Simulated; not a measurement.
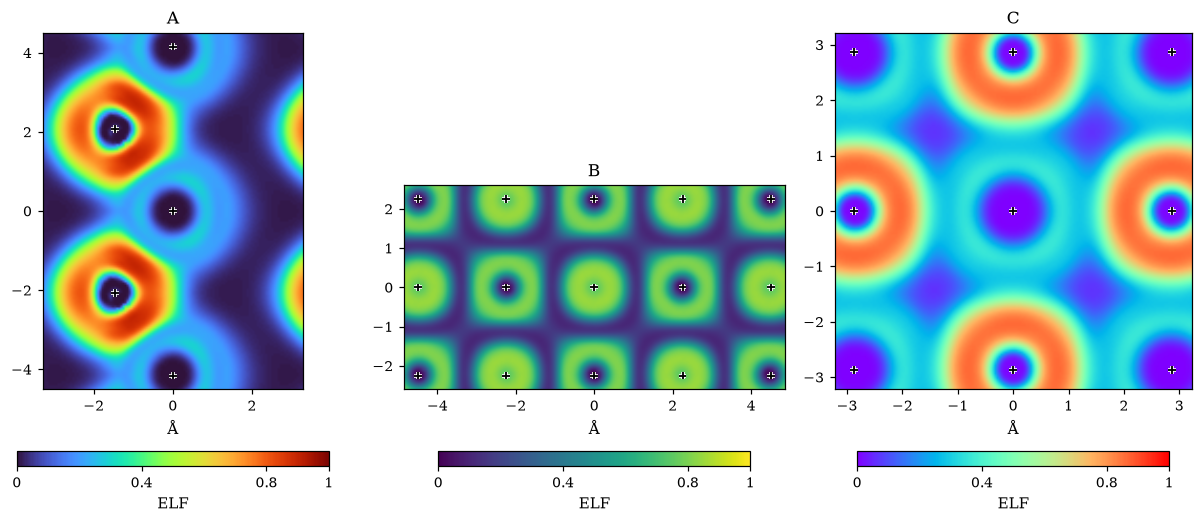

The electron localisation function of 3 systems, each on a plane through atoms (crosses mark nuclei in the plane).

Theory: DFT PBEsol, scalar-relativistic, plane waves, PAW.

System 1: SnS, the (100) plane of the conventional cell. Space group Fm-3m.

```
Sn S
1.0
     5.73941    0.00000    0.00000
     0.00000    5.73941    0.00000
     0.00000    0.00000    5.73941
Sn S
4 4
Direct
  0.50000 0.00000 0.00000
  0.00000 0.50000 0.00000
  0.00000 0.00000 0.50000
  0.50000 0.50000 0.50000
  0.00000 0.00000 0.00000
  0.50000 0.50000 0.00000
  0.50000 0.00000 0.50000
  0.00000 0.50000 0.50000
```

System 2: HfN, the (001) plane of the conventional cell. Space group Fm-3m; computed without spin polarisation.

```
Hf N
1.0
     4.50155    0.00000    0.00000
     0.00000    4.50155    0.00000
     0.00000    0.00000    4.50155
Hf N
4 4
Direct
  0.00000 0.00000 0.00000
  0.50000 0.50000 0.00000
  0.50000 0.00000 0.50000
  0.00000 0.50000 0.50000
  0.50000 0.00000 0.00000
  0.00000 0.50000 0.00000
  0.00000 0.00000 0.50000
  0.50000 0.50000 0.50000
```

System 3: InP, the (011) plane of the conventional cell. Space group F-43m.

```cif
data_structure
_symmetry_space_group_name_H-M 'P 1'
_symmetry_Int_Tables_number 1
_cell_length_a 5.8782
_cell_length_b 5.8782
_cell_length_c 5.8782
_cell_angle_alpha 90.000
_cell_angle_beta 90.000
_cell_angle_gamma 90.000
_cell_volume 203.11
loop_
_atom_site_label
_atom_site_type_symbol
_atom_site_fract_x
_atom_site_fract_y
_atom_site_fract_z
_atom_site_occupancy
In1 In 0.50000 0.50000 0.00000 1
In2 In 0.00000 0.50000 0.50000 1
In3 In 0.00000 0.00000 0.00000 1
In4 In 0.50000 0.00000 0.50000 1
P1 P 0.75000 0.75000 0.25000 1
P2 P 0.25000 0.75000 0.75000 1
P3 P 0.25000 0.25000 0.25000 1
P4 P 0.75000 0.25000 0.75000 1
```

### Which map belongs to which system?

Panel A is system 3, InP: the plane holds In and P. In–P (2.55 Å): the ELF peaks at about 0.90 in the valence shell of P, 0.8 Å from its nucleus, and is about 0.55 at the midpoint. Panel B is system 2, HfN: the plane holds Hf and N. Hf–N (2.25 Å): the ELF peaks at about 0.80 in the valence shell of N, 0.6 Å from its nucleus, and drops to about 0.15 between the two atoms; no shared electron pair shows on this line. Panel C is system 1, SnS: the plane holds Sn and S. Sn–S (2.87 Å): the ELF peaks at about 0.85 in the valence shell of S, 0.8 Å from its nucleus, and drops to about 0.30 between the two atoms.

Time and hardware: 3 timed runs behind this (PBEsol cell relaxation; inputs of 2 atoms) took 6 to 15 s of wall time each, on 1 to 2 threads of various Arm Neoverse and Intel Xeon processors. Launch command of the longest: `dft run input.yaml --threads 1 --pin off --max-ram 1228MiB --backend cpu --events-out ev --progress --plain --runs-dir out`. The hosts were shared, and the program was a development build.
